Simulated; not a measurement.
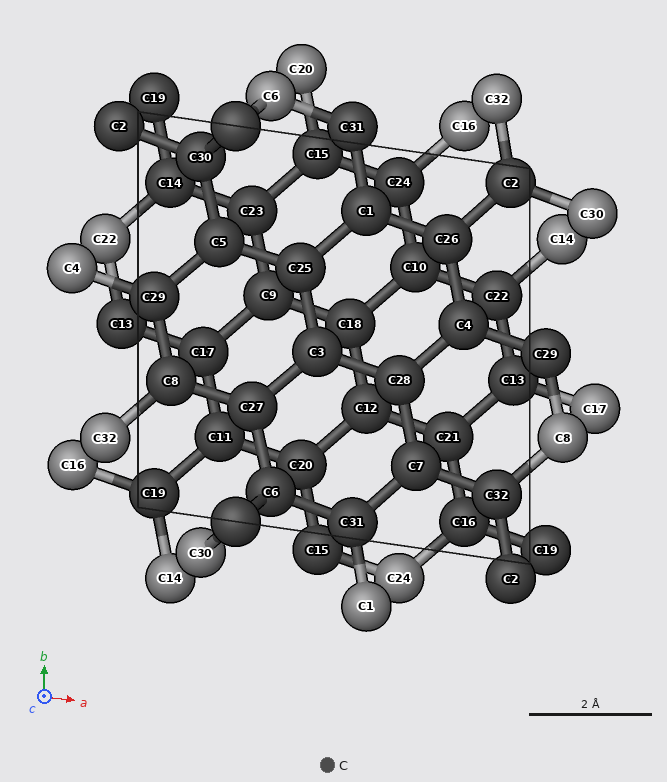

The input geometry (ball-and-stick view of the cell of the calculation, along the c axis; neighbours outside the cell are drawn fainter; atoms are numbered from 1 in the order of the input). An atom can appear more than once, as a periodic image.

**Nudged elastic band, with input and output: C (part 1 of 3)**

The run: nudged elastic band of C (defect cell, 33 atoms in the cell). Method and program: DFT PBE+D3(BJ), scalar-relativistic, plane waves, PAW.

The structure derives from a Materials Project entry. The run did not end well. It belongs to a series of runs on one base structure; here: climbing-image band for the jump of C by 1.51 A. Figures and captions count atoms from 1; the log counts them from 0 in places.

## Input
```yaml
crystal:
  lattice:
    - [4.9310759918, 4.2682922365, 0.0]
    - [-4.9310759918, 4.2682922365, 0.0]
    - [0.0, 0.0, 6.7989838489]
  atoms:
    - { symbol: C, position: [0.5831873076, 0.8333859175, 0.7209904781] }
    - { symbol: C, position: [0.9516966347, 0.9565608017, 0.7195609488] }
    - { symbol: C, position: [0.4579691201, 0.4589440396, 0.7196627368] }
    - { symbol: C, position: [0.8315334999, 0.5804428503, 0.7238266949] }
    - { symbol: C, position: [0.2077368784, 0.7005332222, 0.719478783] }
    - { symbol: C, position: [0.3392411569, 0.0882045756, 0.7460485506] }
    - { symbol: C, position: [0.7100612654, 0.2068218635, 0.7197987352] }
    - { symbol: C, position: [0.0845535096, 0.3321125363, 0.7208061452] }
    - { symbol: C, position: [0.3333748048, 0.5835283695, 0.2566687082] }
    - { symbol: C, position: [0.7083024967, 0.7084986113, 0.2536274411] }
    - { symbol: C, position: [0.2089619382, 0.2088085119, 0.2638278228] }
    - { symbol: C, position: [0.5835959545, 0.333608888, 0.2568497468] }
    - { symbol: C, position: [0.9585114702, 0.4583323442, 0.2536329878] }
    - { symbol: C, position: [0.0827104395, 0.8327544865, 0.2670117614] }
    - { symbol: C, position: [0.4587761722, 0.9589490259, 0.2638098524] }
    - { symbol: C, position: [0.8335034945, 0.0833898139, 0.2567425134] }
    - { symbol: C, position: [0.1668350376, 0.4167103982, 0.2567031361] }
    - { symbol: C, position: [0.5417236922, 0.541916621, 0.2535418785] }
    - { symbol: C, position: [0.0413997426, 0.0412613326, 0.2639051158] }
    - { symbol: C, position: [0.4174299208, 0.1674936173, 0.2667724736] }
    - { symbol: C, position: [0.7918891042, 0.2917094289, 0.2535894995] }
    - { symbol: C, position: [0.9166251952, 0.6666203193, 0.2570132075] }
    - { symbol: C, position: [0.2912706246, 0.7914296545, 0.2638808386] }
    - { symbol: C, position: [0.6666940969, 0.9168579829, 0.2566947327] }
    - { symbol: C, position: [0.4148337458, 0.6649934097, 0.7209076431] }
    - { symbol: C, position: [0.7892837268, 0.7902505908, 0.7199353296] }
    - { symbol: C, position: [0.2916251602, 0.2965691913, 0.7191123941] }
    - { symbol: C, position: [0.6677905133, 0.4166676558, 0.723698319] }
    - { symbol: C, position: [0.0414062345, 0.5381967763, 0.7197990548] }
    - { symbol: C, position: [0.1601667782, 0.908964185, 0.7464581215] }
    - { symbol: C, position: [0.5476379992, 0.0404753178, 0.7194099367] }
    - { symbol: C, position: [0.9161159748, 0.1636763557, 0.7209515312] }
    - { symbol: C, position: [0.2495773028, -0.0007048348, -0.063991534] }
basis:
  ecutwfc: 420
  xc_grid: 2
kpoints:
  mp_grid: { grid: [4, 4, 4], shift: [0.5, 0.5, 0.5] }
hamiltonian:
  xc: pbe
  dispersion: d3bj
scf:
  occupations: { method: gaussian, width: 0.1 }
output:
  forces: true
neb:
  images: 5
  f_tol: 0.05
  max_iterations: 70
  order_check: false
  final_atoms:
    - { symbol: C, position: [0.5833024967, 0.8334986113, 0.7463725589] }
    - { symbol: C, position: [0.9577104395, 0.9577544865, 0.7329882386] }
    - { symbol: C, position: [0.4585959545, 0.458608888, 0.7431502532] }
    - { symbol: C, position: [0.8335114702, 0.5833323442, 0.7463670122] }
    - { symbol: C, position: [0.2083748048, 0.7085283695, 0.7433312918] }
    - { symbol: C, position: [0.3337761722, 0.0839490259, 0.7361901476] }
    - { symbol: C, position: [0.7085034945, 0.2083898139, 0.7432574866] }
    - { symbol: C, position: [0.0839619382, 0.3338085119, 0.7361721772] }
    - { symbol: C, position: [0.3329691201, 0.5839440396, 0.2803372632] }
    - { symbol: C, position: [0.7065334999, 0.7054428503, 0.2761733051] }
    - { symbol: C, position: [0.2142411569, 0.2132045756, 0.2539514494] }
    - { symbol: C, position: [0.5850612654, 0.3318218635, 0.2802012648] }
    - { symbol: C, position: [0.9595535096, 0.4571125363, 0.2791938548] }
    - { symbol: C, position: [0.0827368784, 0.8255332222, 0.280521217] }
    - { symbol: C, position: [0.4581873076, 0.9583859175, 0.2790095219] }
    - { symbol: C, position: [0.8266966347, 0.0815608017, 0.2804390512] }
    - { symbol: C, position: [0.1666251602, 0.4215691913, 0.2808876059] }
    - { symbol: C, position: [0.5427905133, 0.5416676558, 0.276301681] }
    - { symbol: C, position: [0.0351667782, 0.033964185, 0.2535418785] }
    - { symbol: C, position: [0.4226379992, 0.1654753178, 0.2805900633] }
    - { symbol: C, position: [0.7911159748, 0.2886763557, 0.2790484688] }
    - { symbol: C, position: [0.9164062345, 0.6631967763, 0.2802009452] }
    - { symbol: C, position: [0.2898337458, 0.7899934097, 0.2790923569] }
    - { symbol: C, position: [0.6642837268, 0.9152505908, 0.2800646704] }
    - { symbol: C, position: [0.4167236922, 0.666916621, 0.7464581215] }
    - { symbol: C, position: [0.7916251952, 0.7916203193, 0.7429867925] }
    - { symbol: C, position: [0.2924299208, 0.2924936173, 0.7332275264] }
    - { symbol: C, position: [0.6668891042, 0.4167094289, 0.7464105005] }
    - { symbol: C, position: [0.0418350376, 0.5417103982, 0.7432968639] }
    - { symbol: C, position: [0.1662706246, 0.9164296545, 0.7361191614] }
    - { symbol: C, position: [0.5416940969, 0.0418579829, 0.7433052673] }
    - { symbol: C, position: [0.9163997426, 0.1662613326, 0.7360948842] }
    - { symbol: C, position: [0.1245773028, 0.1242951652, 0.063991534] }
```

Run as:
```bash
dft run input.yaml --threads 4 --pin off --max-ram 10240MiB --backend cpu --events-out ev --progress --plain --runs-dir out
```

## Output
```
Warning: neb: disabling space-group detection — the band's intermediate images generally break the endpoint symmetry, so no spatial operation reduces the k-mesh or symmetrises the density, except that a semilocal band can use its path's symmetry ahead of convergence; time reversal is kept, so that k and −k are solved as one point where they differ and the mesh holds both, and exact exchange and, on two spinor components, a DFT+U term hold to it where the run has them: on two components no moment then forms, and a state that bears one, which a typed moment (crystal.atoms[].spin; refused beside efield: under a hybrid functional) reaches, can lie lower, under hf by electronvolts; crystal.symmetry.detect: false (a key that needs symmetry detection or time reversal refuses this as the deck is read) with time_reversal: false beside it drops time reversal too
Engine: dft, aarch64-unknown-linux-gnu
Pseudopotentials: kind: paw
Pseudopotential: C, paw, valence charge 4, recommended cutoff 420 eV (normal), C.paw
Functional definition: PBE
  parameter kappa = 0.804
  parameter beta = 0.06672455060314922
  exchange = pbe_x(kappa = kappa, mu = beta*pi^2/3)
  correlation = pbe_c(beta = beta)
parallel-image band execution: 4 concurrent image workers
NEB image 0
Crystal: 33 atoms, lattice volume = 286.200 Å³
Basis set: ecut = 420 eV, 5585 PW (Γ), exchange–correlation on 90×90×96 points (8 copies of the dense FFT grid, shifted against one another)
Bands: 99, of which v1, the nominal top of the filled ones, is band 66 counted from 1 (65 counted from 0)
Symmetry: 1 space group operations
k-points: 32 of 64 (time reversal used)
Non-local potential: C, projectors of the file, l = 0: 2, l = 1: 2, l = 2: 1
PAW form: soft (Blöchl's): semilocal exchange-correlation on the pseudo side does not see the compensation charge
PAW one-centre angular grid: C, 110 points (default); XC on 64 Gauss nodes
Initial density: superposition of atomic densities (neutral atoms: chi_scale 0, normalization atom), corrected by the library's trained network
Initial wavefunctions: pseudopotential atomic-orbital guess
Functional: x = pbe(κ = 0.804, μ = 0.2195149727645171), c = pbe(β = 0.06672455060314922)
SCF iter   1: F=—  HF=-8278.820895 eV  |F-HF|=—  |Δ(HF+E_count)|=         —  Δρ=1.27e-2  dr2=8.81e-1  ethr=1.77e-3  ⟨swp⟩=10.9  Hψ=18890  notcnv=0  defer=440
preconditioner: auto → Resta (q_TF=auto, 2.398 Å⁻¹)  ε∞=3.7  [insulator: Δε(μ)=0.166 eV  Ē_g=15.424 eV  σ=0.100 eV  W_gap=0.75  n_scr=72 (ndim 8)  ℏωp=25.2 eV  f_vac=0.040  D(μ)=1.19/eV (n_scr^D=0)  ε∞_Penn≈3.7]
SCF iter   2: F=—  HF=-8278.673028 eV  |F-HF|=—  |Δ(HF+E_count)|=   1.48e-1  Δρ=6.12e-3  dr2=1.03e-1  ethr=6.67e-4  ⟨swp⟩=2.6  Hψ=4667  notcnv=0  defer=748
preconditioner: auto → LDOS  [metal: Δε(μ)=0.036 eV  Ē_g=15.409 eV  σ=0.100 eV  W_gap=0.20  n_scr=72 (ndim 8)  ℏωp=25.2 eV  f_vac=0.041  D(μ)=2.55/eV (n_scr^D=6)  β→1.0]
SCF iter   3: F=—  HF=-8278.658324 eV  |F-HF|=—  |Δ(HF+E_count)|=   1.47e-2  Δρ=1.72e-3  dr2=8.58e-3  ethr=7.83e-5  ⟨swp⟩=2.0  Hψ=4133  notcnv=0  defer=748
SCF iter   4: F=—  HF=-8278.658552 eV  |F-HF|=—  |Δ(HF+E_count)|=   2.28e-4  Δρ=4.53e-4  dr2=1.15e-3  ethr=6.50e-6  ⟨swp⟩=2.0  Hψ=4141  notcnv=0  defer=748
SCF iter   5: F=—  HF=-8278.658375 eV  |F-HF|=—  |Δ(HF+E_count)|=   1.76e-4  Δρ=1.45e-4  dr2=6.11e-5  ethr=8.73e-7  ⟨swp⟩=2.0  Hψ=3935  notcnv=0  defer=748
SCF iter   6: F=—  HF=-8278.658224 eV  |F-HF|=—  |Δ(HF+E_count)|=   1.52e-4  Δρ=5.19e-5  dr2=7.30e-6  ethr=4.63e-8  ⟨swp⟩=2.0  Hψ=5087  notcnv=0  defer=775
SCF iter   7: F=—  HF=-8278.658228 eV  |F-HF|=—  |Δ(HF+E_count)|=   4.22e-6  Δρ=1.59e-5  dr2=6.51e-7  ethr=5.53e-9  ⟨swp⟩=2.0  Hψ=4279  notcnv=0  defer=775
SCF iter   8: F=—  HF=-8278.658229 eV  |F-HF|=—  |Δ(HF+E_count)|=   5.05e-7  Δρ=5.75e-6  dr2=1.06e-7  ethr=7.58e-11  ⟨swp⟩=5.0  Hψ=10645  notcnv=0
SCF iter   9: F=-8278.658229 eV  HF=-8278.658229 eV  |F-HF|=5.08e-9  |Δ(HF+E_count)|=   4.52e-8  Δρ=1.92e-6  dr2=1.15e-8  ethr=7.58e-11  ⟨swp⟩=4.0  Hψ=9132  notcnv=0
SCF 1 converged in 9 iterations: F = -8278.658229 eV  dr2 = 1.15e-8
  greatest PAW one-centre occupation: 0.747 electrons in one spin orbital (limit 2), on the C atom at site 32 (counted from 0), in its partial waves of l = 0
NSCF: frozen V_eff on 32 k-points
NEB image 6
SCF iter   1: F=—  HF=-8278.821049 eV  |F-HF|=—  |Δ(HF+E_count)|=         —  Δρ=1.27e-2  dr2=8.84e-1  ethr=1.77e-3  ⟨swp⟩=10.8  Hψ=18132  notcnv=0  defer=443
preconditioner: auto → Resta (q_TF=auto, 2.398 Å⁻¹)  ε∞=3.7  [insulator: Δε(μ)=0.166 eV  Ē_g=15.422 eV  σ=0.100 eV  W_gap=0.75  n_scr=72 (ndim 8)  ℏωp=25.2 eV  f_vac=0.040  D(μ)=1.19/eV (n_scr^D=0)  ε∞_Penn≈3.7]
SCF iter   2: F=—  HF=-8278.673295 eV  |F-HF|=—  |Δ(HF+E_count)|=   1.48e-1  Δρ=6.13e-3  dr2=1.04e-1  ethr=6.69e-4  ⟨swp⟩=2.6  Hψ=4678  notcnv=0  defer=748
preconditioner: auto → LDOS  [metal: Δε(μ)=0.036 eV  Ē_g=15.407 eV  σ=0.100 eV  W_gap=0.20  n_scr=72 (ndim 8)  ℏωp=25.2 eV  f_vac=0.041  D(μ)=2.55/eV (n_scr^D=6)  β→1.0]
SCF iter   3: F=—  HF=-8278.658354 eV  |F-HF|=—  |Δ(HF+E_count)|=   1.49e-2  Δρ=1.72e-3  dr2=8.51e-3  ethr=7.90e-5  ⟨swp⟩=2.0  Hψ=4192  notcnv=0  defer=748
SCF iter   4: F=—  HF=-8278.658581 eV  |F-HF|=—  |Δ(HF+E_count)|=   2.27e-4  Δρ=4.56e-4  dr2=1.16e-3  ethr=6.45e-6  ⟨swp⟩=2.0  Hψ=4132  notcnv=0  defer=748
SCF iter   5: F=—  HF=-8278.658412 eV  |F-HF|=—  |Δ(HF+E_count)|=   1.69e-4  Δρ=1.45e-4  dr2=6.11e-5  ethr=8.81e-7  ⟨swp⟩=2.0  Hψ=3922  notcnv=0  defer=748
SCF iter   6: F=—  HF=-8278.658224 eV  |F-HF|=—  |Δ(HF+E_count)|=   1.88e-4  Δρ=5.23e-5  dr2=7.35e-6  ethr=4.63e-8  ⟨swp⟩=2.0  Hψ=5144  notcnv=0  defer=770
SCF iter   7: F=—  HF=-8278.658228 eV  |F-HF|=—  |Δ(HF+E_count)|=   4.18e-6  Δρ=1.60e-5  dr2=6.53e-7  ethr=5.57e-9  ⟨swp⟩=2.0  Hψ=4250  notcnv=0  defer=770
SCF iter   8: F=—  HF=-8278.658229 eV  |F-HF|=—  |Δ(HF+E_count)|=   5.01e-7  Δρ=5.78e-6  dr2=1.07e-7  ethr=7.58e-11  ⟨swp⟩=5.0  Hψ=10618  notcnv=0
SCF iter   9: F=-8278.658229 eV  HF=-8278.658229 eV  |F-HF|=5.47e-9  |Δ(HF+E_count)|=   4.51e-8  Δρ=1.92e-6  dr2=1.12e-8  ethr=7.58e-11  ⟨swp⟩=4.0  Hψ=9130  notcnv=0
SCF 2 converged in 9 iterations: F = -8278.658229 eV  dr2 = 1.12e-8
[... from here on the iterations of each SCF are left out, up to the last one ...]
NSCF: frozen V_eff on 32 k-points
NEB end point (image 0): max|allowed force component| = 1.633e-2 eV/Å (the criterion of neb.relax_end_points is 1.000e-2)
NEB end point (image 6): max|allowed force component| = 1.633e-2 eV/Å (the criterion of neb.relax_end_points is 1.000e-2)
NEB image 1
preconditioner: auto → LDOS  [metal: Δε(μ)=0.034 eV  Ē_g=15.369 eV  σ=0.100 eV  W_gap=0.19  n_scr=72 (ndim 8)  ℏωp=25.2 eV  f_vac=0.041  D(μ)=3.05/eV (n_scr^D=16)  β→1.0]
SCF 3 converged in 9 iterations: F = -8278.236403 eV  dr2 = 2.93e-8
NEB image 2
preconditioner: auto → LDOS  [insulator: Δε(μ)=0.106 eV  Ē_g=15.291 eV  σ=0.100 eV  W_gap=0.55  n_scr=72 (ndim 8)  ℏωp=25.2 eV  f_vac=0.042  D(μ)=2.66/eV (n_scr^D=8)  ε∞_Penn≈3.7  β→1.0]
SCF 4 converged in 8 iterations: F = -8277.421974 eV  dr2 = 3.00e-8
NEB image 3
preconditioner: auto → LDOS  [metal: Δε(μ)=0.059 eV  Ē_g=15.245 eV  σ=0.100 eV  W_gap=0.31  n_scr=72 (ndim 8)  ℏωp=25.2 eV  f_vac=0.043  D(μ)=3.81/eV (n_scr^D=18)  β→1.0]
SCF 5 converged in 8 iterations: F = -8277.003132 eV  dr2 = 6.50e-8
NEB image 4
preconditioner: auto → LDOS  [insulator: Δε(μ)=0.107 eV  Ē_g=15.289 eV  σ=0.100 eV  W_gap=0.55  n_scr=72 (ndim 8)  ℏωp=25.2 eV  f_vac=0.042  D(μ)=2.67/eV (n_scr^D=8)  ε∞_Penn≈3.7  β→1.0]
SCF 6 converged in 8 iterations: F = -8277.427424 eV  dr2 = 3.34e-8
NEB image 5
preconditioner: auto → LDOS  [metal: Δε(μ)=0.035 eV  Ē_g=15.364 eV  σ=0.100 eV  W_gap=0.20  n_scr=72 (ndim 8)  ℏωp=25.2 eV  f_vac=0.041  D(μ)=3.08/eV (n_scr^D=16)  β→1.0]
SCF 7 converged in 9 iterations: F = -8278.241520 eV  dr2 = 3.15e-8
NEB iter   1: max|band force component| = 1.347e0 eV/Å  barrier→ = 1.6551 eV  barrier← = 1.6551 eV  Δτ_max = 0.1151 Å  (60 SCF iters)
NEB image 1
Initial density: handed on by an earlier stage of this run
Initial wavefunctions: those handed on with the density
preconditioner: auto → LDOS  [metal: Δε(μ)=0.005 eV  Ē_g=15.344 eV  σ=0.100 eV  W_gap=0.03  n_scr=72 (ndim 8)  ℏωp=25.2 eV  f_vac=0.047  D(μ)=4.10/eV (n_scr^D=22)  β→1.0]
SCF 8 converged in 9 iterations: F = -8278.477385 eV  dr2 = 6.45e-8
NEB image 2
preconditioner: auto → LDOS  [metal: Δε(μ)=0.015 eV  Ē_g=15.261 eV  σ=0.100 eV  W_gap=0.09  n_scr=72 (ndim 8)  ℏωp=25.2 eV  f_vac=0.034  D(μ)=2.98/eV (n_scr^D=16)  β→1.0]
SCF 9 converged in 9 iterations: F = -8277.886275 eV  dr2 = 2.20e-8
```
